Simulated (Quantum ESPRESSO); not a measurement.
Molecular dynamics of Re (part 2 of 3)

Continued. System: Re (4 atoms in the cell). Method: Kohn-Sham DFT of a periodic cell, BLYP with D2, JTH 2.0 PBE, spin-polarised (Quantum ESPRESSO 7.5); cutoff 489.81 eV, 4×4×1 k-mesh, cold smearing of 0.1 eV, collinear spins. The structure derives from a Materials Project entry.

Geometry of the input (Å; fractional positions):
```
2.7664  0.0000  0.0000
-1.3832  2.3958  0.0000
0.0000  0.0000  8.9388
Re 0.6677  0.3210  0.7509
Re -0.0049  0.0070  0.5007
Re 0.3327  0.6656  0.2505
Re -0.0113  -0.0017  -0.0034
```

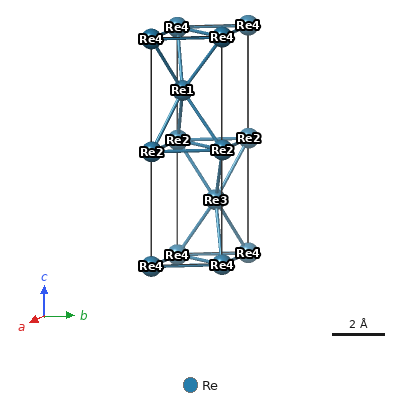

The starting structure (ball-and-stick view of the cell of the calculation, seen slightly off an axis; atoms are numbered from 1 in the order of the input).

## Output, continued
```
          k = 0.0000 0.2887 0.0000 (  1451 PWs)   bands (ev):

   -55.9627 -55.8340 -55.8119 -55.7375 -18.2587 -18.0137 -17.9652 -17.7861
   -17.6766 -17.5494 -17.5194 -17.4416 -17.4060 -17.3547 -17.2416 -17.2031
    16.4136  18.0516  18.0802  18.8842  20.1167  20.4172  20.6930  21.0051
    21.9391  22.1041  22.6034  22.6684  23.4242  23.6808  24.0313  24.3200
    24.8320  24.8847  25.9748  26.4332  27.0386  27.2442  28.1668  32.2431
    33.0125  38.2407  38.4699

          k = 0.0000-0.5774 0.0000 (  1460 PWs)   bands (ev):

   -55.9236 -55.7834 -55.7760 -55.7187 -18.3659 -18.3355 -18.1791 -18.0877
   -17.8355 -17.7407 -17.6397 -17.5267 -17.4815 -17.4568 -17.3548 -17.2838
    17.4008  17.4991  18.0391  18.7509  19.2996  19.8263  20.2056  21.3742
    21.9299  22.0427  23.2296  24.1460  24.5115  25.2962  26.4782  27.8184
    27.9123  27.9199  28.0617  28.3181  28.4433  28.5010  30.4427  30.7381
    33.4604  33.8435  34.2877

          k = 0.2500 0.1443 0.0000 (  1451 PWs)   bands (ev):

   -55.9622 -55.8355 -55.8120 -55.7366 -18.2539 -18.0204 -17.9735 -17.7834
   -17.6748 -17.5389 -17.5123 -17.4438 -17.4163 -17.3543 -17.2450 -17.1994
    16.4238  18.0491  18.0723  18.8949  20.1103  20.4050  20.7518  20.9976
    21.8942  22.0565  22.6107  22.6565  23.3921  23.6693  23.9983  24.3853
    24.7750  24.9250  26.0088  26.4576  27.0862  27.2881  28.1502  32.3221
    32.9078  38.1433  38.4897

          k = 0.2500 0.4330 0.0000 (  1467 PWs)   bands (ev):

   -55.9231 -55.7855 -55.7761 -55.7171 -18.1969 -18.1581 -18.0458 -17.9914
   -17.9642 -17.8297 -17.6739 -17.6583 -17.5824 -17.5295 -17.3752 -17.3282
    18.7508  18.7855  19.1753  19.2562  19.9477  20.0587  20.7344  21.0461
    21.1633  21.4236  22.0966  22.2324  23.3082  23.5646  25.2858  25.5897
    25.8918  27.3961  28.0256  28.0594  29.6630  30.1741  30.7523  32.8303
    33.5505  34.8241  35.8002

          k = 0.2500-0.4330 0.0000 (  1467 PWs)   bands (ev):

   -55.9233 -55.7806 -55.7760 -55.7217 -18.2102 -18.1842 -18.0584 -17.9854
   -17.9560 -17.8156 -17.6617 -17.6485 -17.5410 -17.5081 -17.3951 -17.3712
    18.7122  18.7515  19.2025  19.3103  19.9200  20.1010  20.8817  20.9952
    21.2701  21.3587  21.9528  22.2262  23.3431  23.6279  25.2731  25.4066
    25.8377  27.6267  27.8408  28.1219  29.6808  30.1617  30.7513  32.7993
    33.5572  34.8706  35.7646

          k = 0.2500-0.1443 0.0000 (  1451 PWs)   bands (ev):

   -55.9624 -55.8322 -55.8120 -55.7395 -18.2401 -18.0323 -17.9940 -17.8020
   -17.6811 -17.5183 -17.5094 -17.4238 -17.3931 -17.3480 -17.2645 -17.2112
    16.4451  18.0295  18.0504  18.9987  20.0888  20.4152  20.8855  20.9149
    21.8947  22.0379  22.5583  22.7465  23.1244  23.6364  23.9358  24.4632
    24.7725  24.9204  26.1170  26.4935  27.0450  27.4027  28.0042  32.5775
    32.8937  38.0609  38.4266

          k =-0.5000-0.2887 0.0000 (  1460 PWs)   bands (ev):

   -55.9225 -55.7873 -55.7761 -55.7157 -18.3698 -18.3383 -18.1808 -18.0852
   -17.8204 -17.7499 -17.6357 -17.5252 -17.4891 -17.4598 -17.3534 -17.2804
    17.4128  17.4978  18.0389  18.7445  19.3233  19.8110  20.1866  21.3601
    21.9295  22.0510  23.2070  24.1347  24.4976  25.3560  26.3159  27.8598
    27.8780  28.0300  28.1011  28.3094  28.4590  28.5149  30.3402  30.8335
    33.7943  33.9922  34.1988

          k =-0.5000 0.0000 0.0000 (  1467 PWs)   bands (ev):

   -55.9228 -55.7827 -55.7761 -55.7200 -18.2177 -18.1898 -18.0513 -17.9838
   -17.9475 -17.8112 -17.6599 -17.6452 -17.5682 -17.5074 -17.3910 -17.3626
    18.6875  18.7295  19.2152  19.3312  19.9331  20.0859  20.8643  21.0757
    21.2332  21.4188  21.9383  22.1595  23.3683  23.6095  25.2397  25.4005
    25.8526  27.5540  27.8988  28.1656  29.6925  30.1622  30.7646  32.7390
    33.6107  34.8767  35.8611

          k =-0.5000-0.8660 0.0000 (  1460 PWs)   bands (ev):

   -55.9229 -55.7771 -55.7762 -55.7252 -18.3801 -18.3540 -18.1887 -18.1129
   -17.8074 -17.6770 -17.6318 -17.5156 -17.4573 -17.4458 -17.4329 -17.2879
    17.4263  17.4861  18.0628  18.7522  19.3977  19.8598  20.2731  21.1696
    21.9595  21.9968  23.1588  24.1433  24.5022  25.4084  26.1924  27.7963
    27.8976  28.0517  28.0586  28.3846  28.4247  28.4832  30.4864  30.6419
    33.5888  34.1332  34.6634

     the Fermi energy is    24.1616 ev

!    total energy              =   -3190.42892075 Ry
     estimated scf accuracy    <          2.5E-09 Ry
     smearing contrib. (-TS)   =       0.00025994 Ry
     internal energy E=F+TS    =   -3190.42918068 Ry

     total magnetization       =     0.00 Bohr mag/cell
     absolute magnetization    =     0.00 Bohr mag/cell

     convergence has been achieved in   9 iterations

     Forces acting on atoms (cartesian axes, Ry/au):

     atom    1 type  1   force =    -0.03175131    0.00759115    0.00121448
     atom    2 type  1   force =     0.01272804    0.00933649   -0.05211867
     atom    3 type  1   force =    -0.00640331   -0.01601240    0.00780015
     atom    4 type  1   force =     0.02542658   -0.00091523    0.04310404

     Total force =     0.083044     Total SCF correction =     0.000407

     Entering Dynamics:    iteration =    19
                           time      =   0.0368 pico-seconds

     Soft (Berendsen) velocity rescaling

ATOMIC_POSITIONS (angstrom)
Re               1.4349163914        0.7644196100        6.7144958737
Re              -0.0239655964       -0.0220103074        4.5134559144
Re              -0.0076167901        1.6444381517        2.2653927564
Re              -0.0526937715       -0.0104698029       -0.0965721596

     kinetic energy (Ekin) =           0.00626814 Ry
     temperature           =         219.92477876 K
     Ekin + Etot (const)   =       -3190.42265260 Ry

     Linear momentum :   -0.0000000000    0.0000000000    0.0000000000

     second order wave-functions extrapolation
     second order charge density extrapolation

     Check: negative core charge=   -0.000013
     Generating pointlists ...
     new r_m :   0.3878 (alat units)  2.0272 (a.u.) for type    1

     Self-consistent Calculation

     iteration #  1     ecut=    36.00 Ry     beta= 0.30
     Davidson diagonalization with overlap
     ethr =  1.00E-06,  avg # of iterations =  2.0

     Threshold (ethr) on eigenvalues was too large:
     Diagonalizing with lowered threshold

     Davidson diagonalization with overlap
     ethr =  1.07E-08,  avg # of iterations =  1.0

     total energy              =   -3190.42849783 Ry
     estimated scf accuracy    <       0.00000640 Ry

     total magnetization       =    -0.00 Bohr mag/cell
     absolute magnetization    =     0.00 Bohr mag/cell

     iteration #  2     ecut=    36.00 Ry     beta= 0.30
     Davidson diagonalization with overlap
     ethr =  1.07E-08,  avg # of iterations =  2.0

     total energy              =   -3190.42849052 Ry
     estimated scf accuracy    <       0.00031778 Ry

     total magnetization       =    -0.00 Bohr mag/cell
     absolute magnetization    =     0.00 Bohr mag/cell

     iteration #  3     ecut=    36.00 Ry     beta= 0.30
     Davidson diagonalization with overlap
     ethr =  1.07E-08,  avg # of iterations =  2.0

     total energy              =   -3190.42850102 Ry
     estimated scf accuracy    <       0.00000203 Ry

     total magnetization       =    -0.00 Bohr mag/cell
     absolute magnetization    =     0.00 Bohr mag/cell

     iteration #  4     ecut=    36.00 Ry     beta= 0.30
     Davidson diagonalization with overlap
     ethr =  3.39E-09,  avg # of iterations =  1.0

     total energy              =   -3190.42850170 Ry
     estimated scf accuracy    <       0.00000065 Ry

     total magnetization       =    -0.00 Bohr mag/cell
     absolute magnetization    =     0.00 Bohr mag/cell

     iteration #  5     ecut=    36.00 Ry     beta= 0.30
     Davidson diagonalization with overlap
     ethr =  1.08E-09,  avg # of iterations =  1.0

     total energy              =   -3190.42850192 Ry
     estimated scf accuracy    <       0.00000029 Ry

     total magnetization       =    -0.00 Bohr mag/cell
     absolute magnetization    =     0.00 Bohr mag/cell

     iteration #  6     ecut=    36.00 Ry     beta= 0.30
     Davidson diagonalization with overlap
     ethr =  4.78E-10,  avg # of iterations =  1.0

     total energy              =   -3190.42850225 Ry
     estimated scf accuracy    <       0.00000020 Ry

     total magnetization       =    -0.00 Bohr mag/cell
     absolute magnetization    =     0.00 Bohr mag/cell

     iteration #  7     ecut=    36.00 Ry     beta= 0.30
     Davidson diagonalization with overlap
     ethr =  3.41E-10,  avg # of iterations =  1.1

     total energy              =   -3190.42850238 Ry
     estimated scf accuracy    <       0.00000011 Ry

     total magnetization       =    -0.00 Bohr mag/cell
     absolute magnetization    =     0.00 Bohr mag/cell

     iteration #  8     ecut=    36.00 Ry     beta= 0.30
     Davidson diagonalization with overlap
     ethr =  1.84E-10,  avg # of iterations =  1.0

     total energy              =   -3190.42850256 Ry
     estimated scf accuracy    <       0.00000007 Ry

     total magnetization       =    -0.00 Bohr mag/cell
     absolute magnetization    =     0.00 Bohr mag/cell

     iteration #  9     ecut=    36.00 Ry     beta= 0.30
     Davidson diagonalization with overlap
     ethr =  1.10E-10,  avg # of iterations =  2.0

     Magnetic moment per site  (integrated on atomic sphere of radius R)
     atom   1 (R=0.388)  charge= 12.2891  magn= -0.0000
     atom   2 (R=0.388)  charge= 12.2428  magn=  0.0000
     atom   3 (R=0.388)  charge= 12.1799  magn= -0.0000
     atom   4 (R=0.388)  charge= 12.2425  magn=  0.0000

     End of self-consistent calculation

 ------ SPIN UP ------------

          k = 0.0000 0.0000 0.0000 (  1401 PWs)   bands (ev):

   -56.0037 -55.8795 -55.8472 -55.7583 -18.4527 -17.9315 -17.7768 -17.3972
   -17.3823 -17.3105 -17.2668 -17.2520 -17.2430 -17.1710 -17.1415 -17.1159
    14.2571  16.5552  16.6356  17.4014  21.2659  21.7351  22.0452  22.0647
    22.0983  22.1326  22.3481  22.7184  22.7499  22.8983  23.0485  24.3803
    24.7374  24.8397  25.4940  25.5282  26.4205  26.5470  27.5245  27.9170
    33.7403  36.8005  37.5284

          k = 0.0000 0.2887 0.0000 (  1451 PWs)   bands (ev):

   -55.9648 -55.8335 -55.8116 -55.7353 -18.2601 -18.0161 -17.9641 -17.7873
   -17.6768 -17.5500 -17.5210 -17.4395 -17.4064 -17.3540 -17.2395 -17.2006
    16.4133  18.0502  18.0817  18.8819  20.1108  20.4204  20.6899  21.0047
    21.9389  22.1088  22.5999  22.6690  23.4293  23.6776  24.0326  24.3171
    24.8304  24.8864  25.9724  26.4367  27.0331  27.2470  28.1712  32.2419
    33.0139  38.2408  38.4722

          k = 0.0000-0.5774 0.0000 (  1460 PWs)   bands (ev):

   -55.9258 -55.7828 -55.7757 -55.7163 -18.3666 -18.3361 -18.1803 -18.0881
   -17.8385 -17.7383 -17.6410 -17.5270 -17.4809 -17.4560 -17.3531 -17.2814
    17.4001  17.4989  18.0370  18.7493  19.2973  19.8229  20.2094  21.3779
    21.9276  22.0465  23.2304  24.1336  24.5257  25.2932  26.4836  27.8136
    27.9124  27.9174  28.0596  28.3167  28.4444  28.5058  30.4435  30.7392
    33.4345  33.8371  34.3008

          k = 0.2500 0.1443 0.0000 (  1451 PWs)   bands (ev):

   -55.9643 -55.8350 -55.8117 -55.7343 -18.2553 -18.0227 -17.9728 -17.7843
   -17.6747 -17.5391 -17.5135 -17.4423 -17.4171 -17.3540 -17.2428 -17.1970
    16.4238  18.0478  18.0735  18.8921  20.1053  20.4064  20.7510  20.9977
    21.8927  22.0574  22.6066  22.6566  23.3965  23.6668  24.0002  24.3848
    24.7735  24.9265  26.0074  26.4602  27.0791  27.2977  28.1547  32.3223
    32.9040  38.1411  38.4921

          k = 0.2500 0.4330 0.0000 (  1467 PWs)   bands (ev):

   -55.9252 -55.7849 -55.7758 -55.7147 -18.1977 -18.1583 -18.0472 -17.9920
   -17.9649 -17.8309 -17.6755 -17.6580 -17.5823 -17.5284 -17.3738 -17.3244
    18.7501  18.7852  19.1752  19.2538  19.9463  20.0576  20.7325  21.0438
    21.1653  21.4220  22.0974  22.2364  23.3031  23.5677  25.2845  25.5923
    25.8955  27.3938  28.0273  28.0610  29.6620  30.1752  30.7530  32.8320
    33.5481  34.8217  35.7949

          k = 0.2500-0.4330 0.0000 (  1467 PWs)   bands (ev):

   -55.9254 -55.7801 -55.7758 -55.7193 -18.2116 -18.1852 -18.0602 -17.9870
   -17.9553 -17.8161 -17.6625 -17.6486 -17.5402 -17.5062 -17.3940 -17.3684
    18.7107  18.7508  19.2029  19.3094  19.9177  20.1014  20.8808  20.9944
    21.2695  21.3617  21.9491  22.2301  23.3396  23.6322  25.2704  25.4040
    25.8420  27.6278  27.8419  28.1219  29.6800  30.1628  30.7515  32.7995
    33.5563  34.8699  35.7583

          k = 0.2500-0.1443 0.0000 (  1451 PWs)   bands (ev):

   -55.9644 -55.8317 -55.8117 -55.7373 -18.2411 -18.0349 -17.9939 -17.8037
   -17.6812 -17.5183 -17.5103 -17.4223 -17.3931 -17.3475 -17.2620 -17.2092
    16.4458  18.0280  18.0505  18.9992  20.0836  20.4174  20.8873  20.9126
    21.8920  22.0394  22.5565  22.7462  23.1192  23.6336  23.9370  24.4639
    24.7725  24.9217  26.1188  26.4962  27.0361  27.4162  28.0041  32.5845
    32.8907  38.0571  38.4266

          k =-0.5000-0.2887 0.0000 (  1460 PWs)   bands (ev):

   -55.9246 -55.7869 -55.7759 -55.7132 -18.3706 -18.3388 -18.1820 -18.0853
   -17.8209 -17.7498 -17.6368 -17.5267 -17.4887 -17.4591 -17.3509 -17.2780
    17.4123  17.4974  18.0365  18.7429  19.3219  19.8068  20.1887  21.3639
    21.9254  22.0555  23.2066  24.1251  24.5094  25.3564  26.3145  27.8590
    27.8775  28.0314  28.1011  28.3066  28.4599  28.5193  30.3363  30.8399
    33.7814  33.9923  34.2094

          k =-0.5000 0.0000 0.0000 (  1467 PWs)   bands (ev):

   -55.9249 -55.7823 -55.7759 -55.7175 -18.2192 -18.1908 -18.0528 -17.9850
   -17.9462 -17.8118 -17.6610 -17.6445 -17.5696 -17.5057 -17.3893 -17.3593
    18.6851  18.7286  19.2159  19.3307  19.9314  20.0854  20.8588  21.0808
    21.2298  21.4267  21.9335  22.1611  23.3653  23.6123  25.2348  25.4002
    25.8584  27.5474  27.9061  28.1670  29.6920  30.1638  30.7656  32.7362
    33.6135  34.8763  35.8603

          k =-0.5000-0.8660 0.0000 (  1460 PWs)   bands (ev):

   -55.9250 -55.7767 -55.7759 -55.7227 -18.3815 -18.3550 -18.1905 -18.1136
   -17.8057 -17.6774 -17.6326 -17.5167 -17.4564 -17.4445 -17.4315 -17.2859
    17.4260  17.4849  18.0618  18.7514  19.3990  19.8587  20.2772  21.1655
    21.9575  21.9970  23.1576  24.1336  24.5164  25.4113  26.1892  27.7942
    27.8962  28.0519  28.0576  28.3829  28.4237  28.4856  30.4871  30.6423
    33.5776  34.1477  34.6702

 ------ SPIN DOWN ----------

          k = 0.0000 0.0000 0.0000 (  1401 PWs)   bands (ev):

   -56.0037 -55.8795 -55.8472 -55.7583 -18.4527 -17.9315 -17.7768 -17.3972
   -17.3823 -17.3105 -17.2668 -17.2520 -17.2430 -17.1710 -17.1415 -17.1159
    14.2571  16.5552  16.6356  17.4014  21.2659  21.7351  22.0452  22.0647
    22.0983  22.1326  22.3481  22.7184  22.7499  22.8983  23.0485  24.3803
    24.7374  24.8397  25.4940  25.5282  26.4205  26.5470  27.5245  27.9170
    33.7403  36.8005  37.5284

          k = 0.0000 0.2887 0.0000 (  1451 PWs)   bands (ev):

   -55.9648 -55.8335 -55.8116 -55.7353 -18.2601 -18.0161 -17.9641 -17.7873
   -17.6768 -17.5500 -17.5210 -17.4395 -17.4064 -17.3540 -17.2395 -17.2006
    16.4133  18.0502  18.0817  18.8819  20.1108  20.4204  20.6899  21.0047
    21.9389  22.1088  22.5999  22.6690  23.4293  23.6776  24.0326  24.3171
    24.8304  24.8864  25.9724  26.4367  27.0331  27.2470  28.1712  32.2419
    33.0139  38.2408  38.4722

          k = 0.0000-0.5774 0.0000 (  1460 PWs)   bands (ev):

   -55.9258 -55.7828 -55.7757 -55.7163 -18.3666 -18.3361 -18.1803 -18.0881
   -17.8385 -17.7383 -17.6410 -17.5270 -17.4809 -17.4560 -17.3531 -17.2814
    17.4001  17.4989  18.0370  18.7493  19.2973  19.8229  20.2094  21.3779
    21.9276  22.0465  23.2304  24.1336  24.5257  25.2932  26.4836  27.8136
    27.9124  27.9174  28.0596  28.3167  28.4444  28.5058  30.4435  30.7392
    33.4345  33.8371  34.3008

          k = 0.2500 0.1443 0.0000 (  1451 PWs)   bands (ev):

   -55.9643 -55.8350 -55.8117 -55.7343 -18.2553 -18.0227 -17.9728 -17.7843
   -17.6747 -17.5391 -17.5135 -17.4423 -17.4171 -17.3540 -17.2428 -17.1970
    16.4238  18.0478  18.0735  18.8921  20.1053  20.4064  20.7510  20.9977
    21.8927  22.0574  22.6066  22.6566  23.3965  23.6668  24.0002  24.3848
    24.7735  24.9265  26.0074  26.4602  27.0791  27.2977  28.1547  32.3223
    32.9040  38.1411  38.4921

          k = 0.2500 0.4330 0.0000 (  1467 PWs)   bands (ev):

   -55.9252 -55.7849 -55.7758 -55.7147 -18.1977 -18.1583 -18.0472 -17.9920
   -17.9649 -17.8309 -17.6755 -17.6580 -17.5823 -17.5284 -17.3738 -17.3244
    18.7501  18.7852  19.1752  19.2538  19.9463  20.0576  20.7325  21.0438
    21.1653  21.4220  22.0974  22.2364  23.3031  23.5677  25.2845  25.5923
    25.8955  27.3938  28.0273  28.0610  29.6620  30.1752  30.7530  32.8320
    33.5481  34.8217  35.7949

          k = 0.2500-0.4330 0.0000 (  1467 PWs)   bands (ev):
```

The BLYP+D2 dynamics run behind this (4 atoms in its input) took 15 min of wall time on one thread of Arm Neoverse V1. The command was `OMP_NUM_THREADS=1 pw.x -in pw.in > pw.out`. The host was shared with other jobs.
